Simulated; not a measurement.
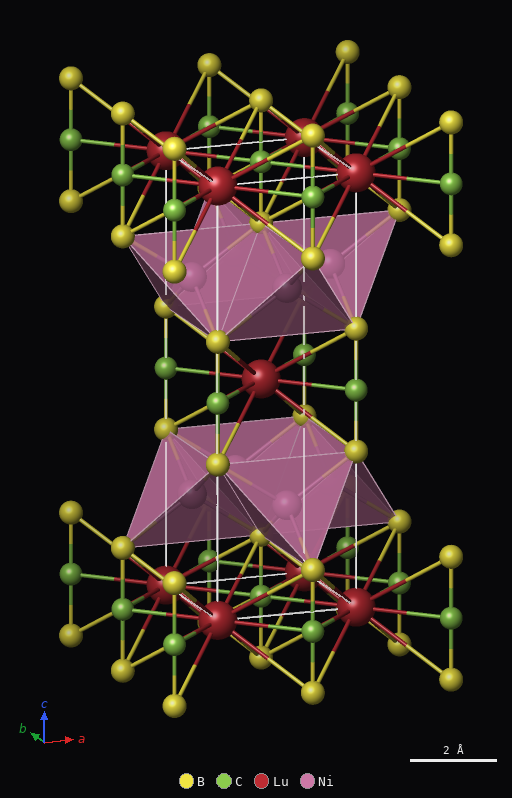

An orthographic polyhedral view of the structure, slightly off an axis. The parallelepiped is the conventional unit cell. A few atoms beyond the faces are included.

LuNi2B2C, space group I4/mmm (No. 139), a = 3.471 Å, b = 3.471 Å, c = 10.556 Å, α = 90.00°, β = 90.00°, γ = 90.00°. The structure was taken from a structure listed in the Materials Project. Earlier steps of the study, as a rule a relaxation of our own, may have changed the cell and positions, so they can lie some per cent off the listed ones. It was run through an electronic-structure code as a DFT input.

This one geometry was computed with an electronic-structure code (DFT, plane waves, PAW) at three levels of theory: r2SCAN, LDA and PBEsol.

Question: Which level gives the highest pressure at this volume, and what does that say about its equilibrium volume?

Answer: Highest: r2SCAN (-3.7 GPa), which points to the largest equilibrium volume. Lowest, with the smallest volume: LDA (-12.0 GPa). Levels within 0.5 GPa of each other can't be told apart.

Question: How does the band gap change with the level of theory?

Answer: All levels give a metal.

Question: Collect the results in a table.

Answer:
| level | cutoff (eV) | k-mesh of the run's cell | gap (eV) | pressure (GPa) | absolute moment (μB/atom) |
| --- | --- | --- | --- | --- | --- |
| r2SCAN | 500 | 12×12×12 | metal | -3.7 | 0.00 |
| LDA | 420 | 12×12×12 | metal | -12.0 | 0.00 |
| PBEsol | 420 | 12×12×12 | metal | -6.2 | 0.00 |

Gaps are taken on the k-mesh, the band path or extra points of each run.

Wall-clock times with 6 atoms in the input: LDA single point, 22 s; PBEsol single point, 23 s; r2SCAN single point, 2 min. They ran on 4 threads of Arm Neoverse V2. Launch command: `dft run input.yaml --threads 4 --pin off --max-ram 7168MiB --backend cpu --events-out ev --progress --plain --runs-dir out`. The times give a sense of scale, and aren't a controlled comparison. The hosts were shared, so the times are rough. The program was a development build.
